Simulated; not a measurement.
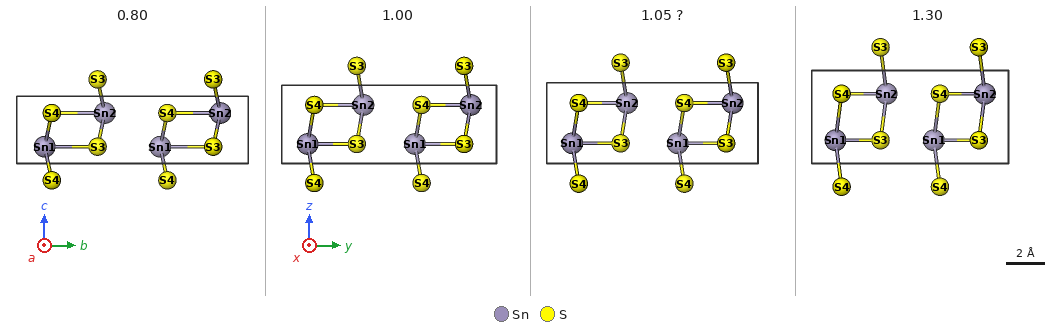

A scan of solid SnS (Cmcm): the ratio of the cell's length along z to its lengths across, counted as 1 for the reference, is changed at fixed volume (a c/a path), with the atoms kept at their fractional coordinates. x, y and z are the Cartesian axes of the input. Style: ball-and-stick. Shown: the conventional cell (2 times the calculation's cell), repeated 1 × 1 × 1 with one cell outlined, along the a axis. Lengths and directions refer to the drawn axes.

Theory: DFT LDA, scalar-relativistic, plane waves, PAW. Settings: plane-wave cutoff 420 eV; k-point mesh 8 × 8 × 8; occupations gaussian; smearing width 0.05 eV; no spin polarisation. Energies (free energies at the smearing named) are counted from the cell as listed in its source, which wasn't relaxed.

```json
{"axial ratio over its reference value": "0.80", "ΔE (meV/atom)": "117.9"}
{"axial ratio over its reference value": "0.85", "ΔE (meV/atom)": "60.5"}
{"axial ratio over its reference value": "0.92", "ΔE (meV/atom)": "14.0"}
{"axial ratio over its reference value": "0.96", "ΔE (meV/atom)": "1.7"}
{"axial ratio over its reference value": "1.00", "ΔE (meV/atom)": "0.0"}
{"axial ratio over its reference value": "1.05", "ΔE (meV/atom)": "?"}
{"axial ratio over its reference value": "1.10", "ΔE (meV/atom)": "33.8"}
{"axial ratio over its reference value": "1.20", "ΔE (meV/atom)": "107.3"}
{"axial ratio over its reference value": "1.30", "ΔE (meV/atom)": "204.7"}
```

> Estimate the missing energy from the other rows, and compare with the calculation.

A straight line between the two neighbours gives 16.9 meV/atom. A cubic through the four nearest rows (0.96, 1.00, 1.10, 1.20) gives, with Lagrange weights, (−0.2790)(1.7) + (0.8437)(0.0) + (0.4821)(33.8) + (−0.0469)(107.3) = 10.8 meV/atom. The calculation gives 10.8 meV/atom, so the cubic is right to the digits shown and the straight line 6.1 meV/atom too high, as the curve bends upwards here.

The whole profile:

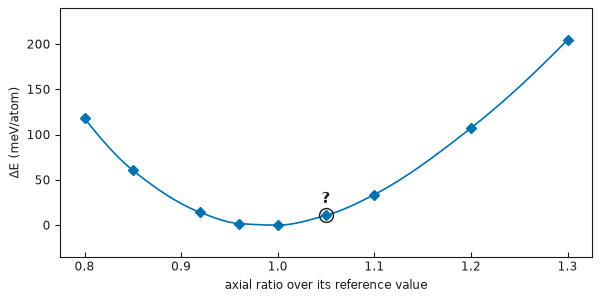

Run times: 9 of the runs behind this (LDA single point; inputs of 4 atoms) took 13 to 24 s of wall time each (median 16 s), on one thread of Intel Xeon at 2.7 GHz. Launch command: `dft run input.yaml --threads 1 --pin off --max-ram 2560MiB --backend cpu --events-out ev --progress --plain --runs-dir out`. The hosts were shared, and the program was a development build.
